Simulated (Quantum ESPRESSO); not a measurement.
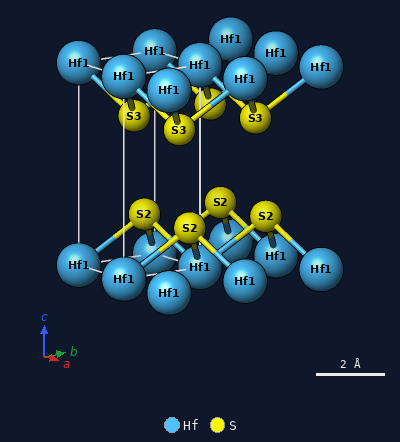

*The structure (ball-and-stick view of the cell of the calculation, repeated 2 × 2 × 1, seen slightly off an axis; atoms are numbered from 1 in the order of the input).*

Near neighbours in the crystal (not all of them lie inside the picture): Hf has 6 S at 2.54 Å; S has 3 Hf at 2.54 Å.

Relaxation of cell and atoms of HfS$_{2}$ (part 1 of 2)

- system: HfS$_{2}$ (P-3m1, 3 atoms in the cell)
- method: Kohn-Sham DFT of a periodic cell, PBEsol, PseudoDojo 0.4.1 SR PBEsol standard, no spin polarisation (Quantum ESPRESSO 7.5)

The structure derives from a Materials Project entry.

## Input file
```
&CONTROL
  calculation = 'vc-relax'
  prefix = 'pwscf'
  outdir = './tmp'
  pseudo_dir = './pseudo'
  tprnfor = .true.
  tstress = .true.
  disk_io = 'low'
  nstep = 40
  forc_conv_thr = 0.0004
  etot_conv_thr = 1d-05
/
&SYSTEM
  ibrav = 0
  nat = 3
  ntyp = 2
  ecutwfc = 58
  nbnd = 19
  occupations = 'smearing'
  smearing = 'fd'
  degauss = 0.00367493
/
&ELECTRONS
  conv_thr = 6d-10
  electron_maxstep = 120
  mixing_beta = 0.5
/
&IONS
  ion_dynamics = 'bfgs'
/
&CELL
  cell_dynamics = 'bfgs'
  press = 0
  press_conv_thr = 0.3
/
ATOMIC_SPECIES
Hf   178.4900 Hf.upf
S     32.0600 S.upf
CELL_PARAMETERS angstrom
   3.6396641800    0.0000000000    0.0000000000
  -1.8198320900    3.1520416411    0.0000000000
   0.0000000000    0.0000000000    6.0555624700
ATOMIC_POSITIONS angstrom
Hf     0.0000000000    0.0000000000    0.0000000000
S     -0.0000000002    2.1013610942    1.4294031071
S      1.8198320902    1.0506805469    4.6261593629
K_POINTS automatic
8 8 5 0 0 0
```

Command:
```bash
OMP_NUM_THREADS=1 pw.x -in pw.in > pw.out
```

## The program's output
```
This program is part of the open-source Quantum ESPRESSO suite
     for quantum simulation of materials; please cite
         "P. Giannozzi et al., J. Phys.:Condens. Matter 21 395502 (2009);
         "P. Giannozzi et al., J. Phys.:Condens. Matter 29 465901 (2017);
         "P. Giannozzi et al., J. Chem. Phys. 152 154105 (2020);
          URL
     in publications or presentations arising from this work. More details at

     Message from routine setup:
     using ibrav=0 with symmetry is DISCOURAGED, use correct ibrav instead

     G-vector sticks info
     --------------------
     sticks:   dense  smooth     PW     G-vecs:    dense   smooth      PW
     Sum         757     757    211                27991    27991    4379

     Using Slab Decomposition

     bravais-lattice index     =            0
     lattice parameter (alat)  =       6.8780  a.u.
     unit-cell volume          =     468.8181 (a.u.)^3
     number of atoms/cell      =            3
     number of atomic types    =            2
     number of electrons       =        24.00
     number of Kohn-Sham states=           19
     kinetic-energy cutoff     =      58.0000  Ry
     charge density cutoff     =     232.0000  Ry
     scf convergence threshold =      6.0E-10
     mixing beta               =       0.5000
     number of iterations used =            8  plain     mixing
     energy convergence thresh.=      1.0E-05
     force convergence thresh. =      4.0E-04
     press convergence thresh. =      3.0E-01
     Exchange-correlation= PBESOL
                           (   1   4  10   8   0   0   0)
     nstep                     =           40

     celldm(1)=   6.877968  celldm(2)=   0.000000  celldm(3)=   0.000000
     celldm(4)=   0.000000  celldm(5)=   0.000000  celldm(6)=   0.000000

     crystal axes: (cart. coord. in units of alat)
               a(1) = (   1.000000   0.000000   0.000000 )
               a(2) = (  -0.500000   0.866025   0.000000 )
               a(3) = (   0.000000   0.000000   1.663770 )

     reciprocal axes: (cart. coord. in units 2 pi/alat)
               b(1) = (  1.000000  0.577350 -0.000000 )
               b(2) = (  0.000000  1.154701  0.000000 )
               b(3) = (  0.000000 -0.000000  0.601045 )

     PseudoPot. # 1 for Hf read from file:
     Hf.upf
     Pseudo is Norm-conserving + core correction, Zval = 12.0
     Generated using ONCVPSP code by D. R. Hamann
     Using radial grid of 1656 points,  8 beta functions with:
                l(1) =   0
                l(2) =   0
                l(3) =   1
                l(4) =   1
                l(5) =   2
                l(6) =   2
                l(7) =   3
                l(8) =   3

     PseudoPot. # 2 for S  read from file:
     S.upf
     Pseudo is Norm-conserving + core correction, Zval =  6.0
     Generated using ONCVPSP code by D. R. Hamann
     Using radial grid of 1146 points,  6 beta functions with:
                l(1) =   0
                l(2) =   0
                l(3) =   1
                l(4) =   1
                l(5) =   2
                l(6) =   2

     atomic species   valence    mass     pseudopotential
     Hf               12.00   178.49000     Hf( 1.00)
     S                 6.00    32.06000     S ( 1.00)

     12 Sym. Ops., with inversion, found

   Cartesian axes

     site n.     atom                  positions (alat units)
         1        Hf     tau(   1) = (   0.0000000   0.0000000   0.0000000  )
         2        S      tau(   2) = (  -0.0000000   0.5773503   0.3927294  )
         3        S      tau(   3) = (   0.5000000   0.2886751   1.2710402  )

     number of k points=    40  Fermi-Dirac smearing, width (Ry)=  0.0037
                       cart. coord. in units 2pi/alat
        k(    1) = (   0.0000000   0.0000000   0.0000000), wk =   0.0062500
        k(    2) = (   0.0000000   0.0000000   0.1202090), wk =   0.0125000
        k(    3) = (   0.0000000   0.0000000   0.2404179), wk =   0.0125000
        k(    4) = (   0.0000000   0.1443376   0.0000000), wk =   0.0375000
        k(    5) = (   0.0000000   0.1443376   0.1202090), wk =   0.0375000
        k(    6) = (   0.0000000   0.1443376   0.2404179), wk =   0.0375000
        k(    7) = (   0.0000000   0.2886751   0.0000000), wk =   0.0375000
        k(    8) = (   0.0000000   0.2886751   0.1202090), wk =   0.0375000
        k(    9) = (   0.0000000   0.2886751   0.2404179), wk =   0.0375000
        k(   10) = (   0.0000000   0.4330127   0.0000000), wk =   0.0375000
        k(   11) = (   0.0000000   0.4330127   0.1202090), wk =   0.0375000
        k(   12) = (   0.0000000   0.4330127   0.2404179), wk =   0.0375000
        k(   13) = (   0.0000000  -0.5773503   0.0000000), wk =   0.0187500
        k(   14) = (   0.0000000  -0.5773503   0.1202090), wk =   0.0375000
        k(   15) = (   0.0000000  -0.5773503   0.2404179), wk =   0.0375000
        k(   16) = (   0.1250000   0.2165064   0.0000000), wk =   0.0375000
        k(   17) = (   0.1250000   0.2165064   0.1202090), wk =   0.0750000
        k(   18) = (   0.1250000   0.2165064   0.2404179), wk =   0.0750000
        k(   19) = (   0.1250000   0.3608439   0.0000000), wk =   0.0750000
        k(   20) = (   0.1250000   0.3608439   0.1202090), wk =   0.0750000
        k(   21) = (   0.1250000   0.3608439   0.2404179), wk =   0.0750000
        k(   22) = (   0.1250000   0.5051815   0.0000000), wk =   0.0750000
        k(   23) = (   0.1250000   0.5051815   0.1202090), wk =   0.0750000
        k(   24) = (   0.1250000   0.5051815   0.2404179), wk =   0.0750000
        k(   25) = (   0.2500000   0.4330127   0.0000000), wk =   0.0375000
        k(   26) = (   0.2500000   0.4330127   0.1202090), wk =   0.0750000
        k(   27) = (   0.2500000   0.4330127   0.2404179), wk =   0.0750000
        k(   28) = (   0.2500000   0.5773503   0.0000000), wk =   0.0375000
        k(   29) = (   0.2500000   0.5773503   0.1202090), wk =   0.0750000
        k(   30) = (   0.2500000   0.5773503   0.2404179), wk =   0.0750000
        k(   31) = (   0.0000000   0.1443376  -0.1202090), wk =   0.0375000
        k(   32) = (   0.0000000   0.1443376  -0.2404179), wk =   0.0375000
        k(   33) = (   0.0000000   0.2886751  -0.1202090), wk =   0.0375000
        k(   34) = (   0.0000000   0.2886751  -0.2404179), wk =   0.0375000
        k(   35) = (   0.0000000   0.4330127  -0.1202090), wk =   0.0375000
        k(   36) = (   0.0000000   0.4330127  -0.2404179), wk =   0.0375000
        k(   37) = (  -0.1250000   0.3608439  -0.1202090), wk =   0.0750000
        k(   38) = (  -0.1250000   0.3608439  -0.2404179), wk =   0.0750000
        k(   39) = (  -0.1250000   0.5051815  -0.1202090), wk =   0.0750000
        k(   40) = (  -0.1250000   0.5051815  -0.2404179), wk =   0.0750000

     Dense  grid:    27991 G-vectors     FFT dimensions: (  36,  36,  60)

     Initial potential from superposition of free atoms

     starting charge      23.9983, renormalised to      24.0000
     Starting wfcs are   18 randomized atomic wfcs +    1 random wfcs

     Self-consistent Calculation

     iteration #  1     ecut=    58.00 Ry     beta= 0.50
     Davidson diagonalization with overlap
     ethr =  1.00E-02,  avg # of iterations =  5.0

     Threshold (ethr) on eigenvalues was too large:
     Diagonalizing with lowered threshold

     Davidson diagonalization with overlap
     ethr =  8.00E-04,  avg # of iterations =  1.4

     total energy              =    -157.13493316 Ry
     estimated scf accuracy    <       0.19088074 Ry

     iteration #  2     ecut=    58.00 Ry     beta= 0.50
     Davidson diagonalization with overlap
     ethr =  7.95E-04,  avg # of iterations =  2.0

     total energy              =    -157.16549778 Ry
     estimated scf accuracy    <       0.05835810 Ry

     iteration #  3     ecut=    58.00 Ry     beta= 0.50
     Davidson diagonalization with overlap
     ethr =  2.43E-04,  avg # of iterations =  2.5

     total energy              =    -157.18025101 Ry
     estimated scf accuracy    <       0.01283334 Ry

     iteration #  4     ecut=    58.00 Ry     beta= 0.50
     Davidson diagonalization with overlap
     ethr =  5.35E-05,  avg # of iterations =  2.3

     total energy              =    -157.18195011 Ry
     estimated scf accuracy    <       0.00072086 Ry

     iteration #  5     ecut=    58.00 Ry     beta= 0.50
     Davidson diagonalization with overlap
     ethr =  3.00E-06,  avg # of iterations =  5.6

     total energy              =    -157.18201340 Ry
     estimated scf accuracy    <       0.00008539 Ry

     iteration #  6     ecut=    58.00 Ry     beta= 0.50
     Davidson diagonalization with overlap
     ethr =  3.56E-07,  avg # of iterations =  2.5

     total energy              =    -157.18203460 Ry
     estimated scf accuracy    <       0.00000101 Ry

     iteration #  7     ecut=    58.00 Ry     beta= 0.50
     Davidson diagonalization with overlap
     ethr =  4.19E-09,  avg # of iterations =  4.0

     total energy              =    -157.18203501 Ry
     estimated scf accuracy    <       0.00000045 Ry

     iteration #  8     ecut=    58.00 Ry     beta= 0.50
     Davidson diagonalization with overlap
     ethr =  1.87E-09,  avg # of iterations =  2.0

     total energy              =    -157.18203513 Ry
     estimated scf accuracy    <       0.00000005 Ry

     iteration #  9     ecut=    58.00 Ry     beta= 0.50
     Davidson diagonalization with overlap
     ethr =  1.88E-10,  avg # of iterations =  2.0

     total energy              =    -157.18203514 Ry
     estimated scf accuracy    <          3.9E-09 Ry

     iteration # 10     ecut=    58.00 Ry     beta= 0.50
     Davidson diagonalization with overlap
     ethr =  1.62E-11,  avg # of iterations =  2.0

     End of self-consistent calculation

          k = 0.0000 0.0000 0.0000 (  3489 PWs)   bands (ev):

   -55.3162 -23.9694 -23.8607 -23.8607  -6.3586  -4.6804   2.0446   3.8721
     3.8721   6.5742   6.6071   6.6071   8.6094   8.6094   9.2858  11.9810
    12.1967  12.1967  12.3917

          k = 0.0000 0.0000 0.1202 (  3508 PWs)   bands (ev):

   -55.3162 -23.9695 -23.8607 -23.8607  -6.3086  -4.7729   2.2962   3.8809
     3.8809   6.0433   6.5758   6.5758   8.5988   8.5988   9.4169  12.3019
    12.3019  12.3932  12.5972

          k = 0.0000 0.0000 0.2404 (  3532 PWs)   bands (ev):

   -55.3162 -23.9696 -23.8607 -23.8607  -6.2149  -4.9326   2.8321   3.8954
     3.8954   5.1748   6.5257   6.5257   8.5816   8.5816   9.5227  12.4844
    12.4844  12.6752  13.6068

          k = 0.0000 0.1443 0.0000 (  3507 PWs)   bands (ev):

   -55.3153 -23.9639 -23.8894 -23.8671  -6.1779  -4.7093   2.2611   3.6587
     3.9681   5.5668   6.1988   6.6381   8.6063   9.1108   9.5667  11.6647
    12.1536  12.7296  13.6081

          k = 0.0000 0.1443 0.1202 (  3515 PWs)   bands (ev):

   -55.3153 -23.9640 -23.8894 -23.8671  -6.1303  -4.7892   2.4604   3.6540
     3.9596   5.4908   6.2228   6.3076   8.5908   9.0980   9.7903  11.6660
    12.0927  13.0597  13.8023

          k = 0.0000 0.1443 0.2404 (  3515 PWs)   bands (ev):

   -55.3153 -23.9641 -23.8894 -23.8671  -6.0372  -4.9357   2.9441   3.5107
     3.9768   5.5102   5.6848   6.1678   8.5707   9.0941   9.9853  11.7213
    12.2624  13.5520  14.1693

          k = 0.0000 0.2887 0.0000 (  3510 PWs)   bands (ev):

   -55.3131 -23.9591 -23.9494 -23.8826  -5.7113  -4.7730   2.7601   3.4012
     4.0221   4.1533   5.6464   6.2575   8.2812   9.8645  10.1365  12.0473
    12.3481  14.0182  14.5030

          k = 0.0000 0.2887 0.1202 (  3496 PWs)   bands (ev):

   -55.3131 -23.9591 -23.9494 -23.8826  -5.6829  -4.8081   2.6579   3.5147
     4.0231   4.1168   5.7153   6.3534   8.2124   9.8762  10.3976  11.6729
    12.1608  13.8711  14.2396

          k = 0.0000 0.2887 0.2404 (  3495 PWs)   bands (ev):

   -55.3131 -23.9591 -23.9495 -23.8826  -5.5968  -4.9203   2.7709   3.3446
     4.1207   4.3399   5.6953   6.0638   8.1856   9.9064  10.5569  11.5042
    12.1936  13.7644  14.1686

          k = 0.0000 0.4330 0.0000 (  3498 PWs)   bands (ev):

   -55.3109 -24.0255 -23.9369 -23.8980  -5.2316  -4.7738   2.2752   3.5810
     3.8504   4.2128   5.3979   5.4160   8.0011  10.4106  10.6476  12.6014
    12.8405  13.8960  14.1444

          k = 0.0000 0.4330 0.1202 (  3498 PWs)   bands (ev):

   -55.3109 -24.0255 -23.9370 -23.8980  -5.2635  -4.7287   2.1612   3.2742
     4.1309   4.1569   5.5095   5.7872   7.9267  10.4079  10.6615  12.4690
    12.6184  13.4155  13.5100

          k = 0.0000 0.4330 0.2404 (  3489 PWs)   bands (ev):

   -55.3109 -24.0254 -23.9370 -23.8980  -5.2371  -4.7565   2.1193   3.1236
     4.1232   4.4119   5.5601   5.8590   7.8564  10.4383  10.6194  12.4784
    12.5228  13.0538  13.3230

          k = 0.0000-0.5774 0.0000 (  3498 PWs)   bands (ev):

   -55.3100 -24.0530 -23.9314 -23.9044  -5.1033  -4.6689   1.8024   3.7644
     4.1877   4.2244   4.8695   5.3970   7.9038  10.6549  10.6613  12.9194
    13.0967  13.1761  14.5650

          k = 0.0000-0.5774 0.1202 (  3494 PWs)   bands (ev):

   -55.3100 -24.0530 -23.9314 -23.9044  -5.1253  -4.6396   1.7723   3.5375
     4.1475   4.2890   5.1916   5.4610   7.8700  10.6576  10.6655  12.5192
    12.9268  13.5207  14.0899

          k = 0.0000-0.5774 0.2404 (  3492 PWs)   bands (ev):

   -55.3100 -24.0530 -23.9315 -23.9044  -5.1562  -4.5967   1.7204   3.3214
     4.0890   4.3384   5.5587   5.6518   7.7789  10.6508  10.6911  12.3406
    12.6923  13.1251  14.0982

          k = 0.1250 0.2165 0.0000 (  3499 PWs)   bands (ev):

   -55.3138 -23.9546 -23.9347 -23.8812  -5.8514  -4.7572   2.6557   3.4460
     4.0042   4.5909   5.4972   6.4724   8.8570   9.1705  10.1547  11.7603
    12.0884  13.9970  14.7759

          k = 0.1250 0.2165 0.1202 (  3501 PWs)   bands (ev):

   -55.3138 -23.9546 -23.9347 -23.8812  -5.8056  -4.8230   2.7575   3.4404
     3.9937   4.6353   5.4862   6.3028   8.8971   9.1009  10.2936  11.8268
    11.8847  14.2484  14.7526

          k = 0.1250 0.2165 0.2404 (  3509 PWs)   bands (ev):

   -55.3138 -23.9547 -23.9347 -23.8812  -5.7164  -4.9440   2.9820   3.3319
     4.0151   4.7805   5.4471   5.9744   8.9617   9.0204  10.5218  11.6062
    11.9172  14.5278  14.7850

          k = 0.1250 0.3608 0.0000 (  3487 PWs)   bands (ev):

   -55.3115 -23.9955 -23.9413 -23.9037  -5.3492  -4.8090   2.8295   3.4247
     3.5837   4.2279   4.9776   5.8645   8.6400   9.7708  10.7409  11.7217
    13.1475  14.2568  14.9825

          k = 0.1250 0.3608 0.1202 (  3492 PWs)   bands (ev):

   -55.3115 -23.9955 -23.9413 -23.9037  -5.3387  -4.8173   2.6731   3.2192
     3.9465   4.1923   5.0478   6.0063   8.5364   9.8488  10.7655  11.6428
    12.6816  14.0493  14.6921

          k = 0.1250 0.3608 0.2404 (  3491 PWs)   bands (ev):

   -55.3115 -23.9955 -23.9414 -23.9037  -5.2705  -4.8942   2.6295   3.0564
     4.1344   4.4048   5.0363   5.9243   8.5334   9.7516  10.7304  11.8385
    12.3090  14.0230  14.4360

          k = 0.1250 0.5052 0.0000 (  3498 PWs)   bands (ev):

   -55.3100 -24.0376 -23.9316 -23.9200  -5.0482  -4.7313   2.0921   3.4745
     4.2042   4.2273   4.7625   5.1488   8.5190  10.3283  10.6288  12.2750
    13.0824  14.2747  14.4008

          k = 0.1250 0.5052 0.1202 (  3492 PWs)   bands (ev):

   -55.3100 -24.0376 -23.9317 -23.9200  -5.0865  -4.6837   2.0400   3.2834
     4.1219   4.3684   4.8458   5.4352   8.4106  10.3415  10.6467  12.2103
    12.9716  13.9910  14.1277

          k = 0.1250 0.5052 0.2404 (  3494 PWs)   bands (ev):

   -55.3100 -24.0376 -23.9317 -23.9200  -5.0960  -4.6696   2.0049   3.1472
     4.0937   4.4599   4.9498   5.6229   8.3088  10.3159  10.6610  12.1997
    13.0323  13.4925  13.8757

          k = 0.2500 0.4330 0.0000 (  3486 PWs)   bands (ev):

   -55.3100 -24.0161 -23.9429 -23.9308  -4.9505  -4.8362   2.5757   3.2537
     3.7669   4.1880   4.5264   5.3974   9.1295   9.9411  10.5813  11.8290
    13.3558  14.0121  15.4693

          k = 0.2500 0.4330 0.1202 (  3494 PWs)   bands (ev):

   -55.3100 -24.0161 -23.9429 -23.9308  -4.9409  -4.8449   2.5562   3.1129
     3.8239   4.3352   4.5566   5.3936   9.1464   9.7742  10.6168  11.9176
    13.2777  14.3361  14.7938

          k = 0.2500 0.4330 0.2404 (  3504 PWs)   bands (ev):

   -55.3100 -24.0161 -23.9429 -23.9309  -4.9198  -4.8647   2.5241   2.9563
     3.9020   4.4135   4.7043   5.3996   9.1854   9.5264  10.6495  12.0243
    13.2002  14.4375  14.8683

          k = 0.2500 0.5774 0.0000 (  3496 PWs)   bands (ev):

   -55.3093 -24.0173 -23.9650 -23.9278  -4.8674  -4.7482   2.4279   3.2134
     3.5233   4.5022   4.5637   5.0484   9.1390  10.2419  10.4217  12.1363
    12.6809  13.9933  15.6924

          k = 0.2500 0.5774 0.1202 (  3492 PWs)   bands (ev):

   -55.3093 -24.0173 -23.9650 -23.9278  -4.8791  -4.7361   2.4400   3.1509
     3.5083   4.5353   4.6467   5.0391   9.1262  10.1650  10.3984  12.1848
    12.8731  14.1804  15.3512

          k = 0.2500 0.5774 0.2404 (  3508 PWs)   bands (ev):

   -55.3093 -24.0173 -23.9650 -23.9278  -4.8947  -4.7198   2.4534   3.0661
     3.5223   4.4572   4.7847   5.1118   9.0898  10.0912  10.3226  12.3070
    13.2663  14.2869  14.7783

          k = 0.0000 0.1443-0.1202 (  3515 PWs)   bands (ev):

   -55.3153 -23.9640 -23.8894 -23.8671  -6.1274  -4.7948   2.4886   3.6195
     3.9910   5.5632   6.1293   6.2685   8.5792   9.1152   9.7086  11.6136
    12.3665  13.1326  13.6606

          k = 0.0000 0.1443-0.2404 (  3515 PWs)   bands (ev):

   -55.3153 -23.9641 -23.8894 -23.8671  -6.0350  -4.9395   2.9757   3.4846
     3.9966   5.4603   5.7523   6.1104   8.5568   9.1047   9.9391  11.6471
    12.4395  13.7161  14.0115

          k = 0.0000 0.2887-0.1202 (  3496 PWs)   bands (ev):

   -55.3131 -23.9591 -23.9494 -23.8826  -5.6538  -4.8525   2.9907   3.1981
     4.1821   4.2069   5.5825   5.9811   8.2666   9.8865  10.1133  12.0580
    12.5102  13.9575  14.8479

          k = 0.0000 0.2887-0.2404 (  3495 PWs)   bands (ev):

   -55.3131 -23.9591 -23.9495 -23.8826  -5.5727  -4.9537   2.9669   3.2125
     4.1604   4.4112   5.6140   5.8365   8.2078   9.9109  10.3084  11.7650
    12.4094  13.9557  14.5778

          k = 0.0000 0.4330-0.1202 (  3498 PWs)   bands (ev):

   -55.3109 -24.0255 -23.9370 -23.8980  -5.1719  -4.8431   2.2992   3.4135
     4.2103   4.2110   5.1786   5.4122   7.9920  10.4398  10.5860  12.7675
    12.8264  13.5536  14.4682

          k = 0.0000 0.4330-0.2404 (  3489 PWs)   bands (ev):

   -55.3109 -24.0254 -23.9370 -23.8980  -5.1778  -4.8301   2.2018   3.1835
     4.1530   4.4973   5.4559   5.5027   7.9102  10.4582  10.5731  12.5949
    12.6956  13.1590  13.8396

          k =-0.1250 0.3608-0.1202 (  3492 PWs)   bands (ev):

   -55.3115 -23.9955 -23.9413 -23.9037  -5.2929  -4.8755   2.8708   3.1742
     3.8720   4.3518   4.9275   5.7052   8.7123   9.6127  10.7348  11.8991
    12.9423  14.2720  14.9363
```

The PBEsol cell relaxation behind this (3 atoms in its input) took 8 min (wall time) on one thread of Intel Xeon Platinum 8488C (Sapphire Rapids). The host was shared with other jobs.
